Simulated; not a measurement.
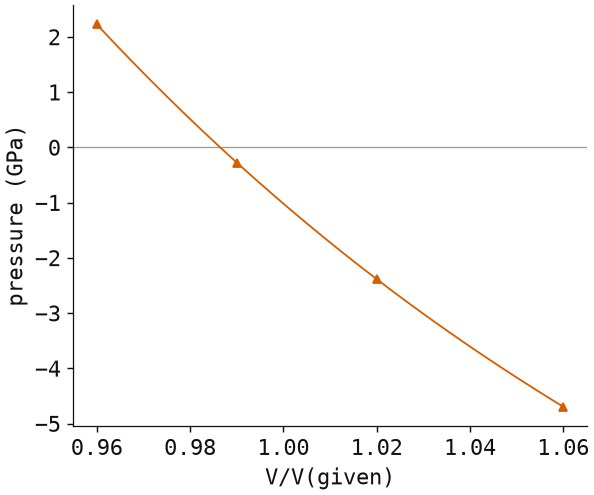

The figure shows the pressure against V/V(given).

Calculation: periodic Kohn-Sham DFT of a crystal at fixed atoms, scaled to the stated factor times the given cell; pressure positive in compression, energy less spherical unpolarised free atoms. Level: PBEsol.

Q: For which of these solids was it computed?
A. AgI, P4/nmm (No. 129), 31.5 Å³/atom
B. HfOs, Pm-3m (No. 221), 17.0 Å³/atom
C. LaSe, Fm-3m (No. 225), 27.7 Å³/atom

A: C, LaSe: pressure from −4.694 GPa to 2.227 GPa. The others give: AgI, pressure from −3.655 GPa to −0.050 GPa; HfOs, pressure from −15.0 GPa to 12.2 GPa.

For AgI, limits of the calculation: PAW files made with PBE; field gradient without spin-orbit coupling on heavy atoms; no spin-orbit coupling on heavy atoms; the volumes run don't bracket the minimum of the energy, so any equilibrium value is extrapolated; the atomic fractions, and in a volume scan the shape, are frozen while scaling, which makes layered, chain and framework solids too stiff.

For HfOs, limits of the calculation: PAW files made with PBE; no spin-orbit coupling on heavy atoms.

For LaSe, limits of the calculation: PAW files made with PBE; no spin-orbit coupling on heavy atoms.

Timing: 22 timed runs behind this (inputs of 2 to 4 atoms) took 2.3 to 45 s of wall time each (median 3.3 s), on one thread of various AMD EPYC, Arm Neoverse and Intel Xeon processors. Launch command of the longest: `dft run input.yaml --threads 1 --pin off --max-ram 6144MiB --backend cpu --events-out ev --progress --plain --runs-dir out`. The hosts were shared with other jobs. The program was a development build.
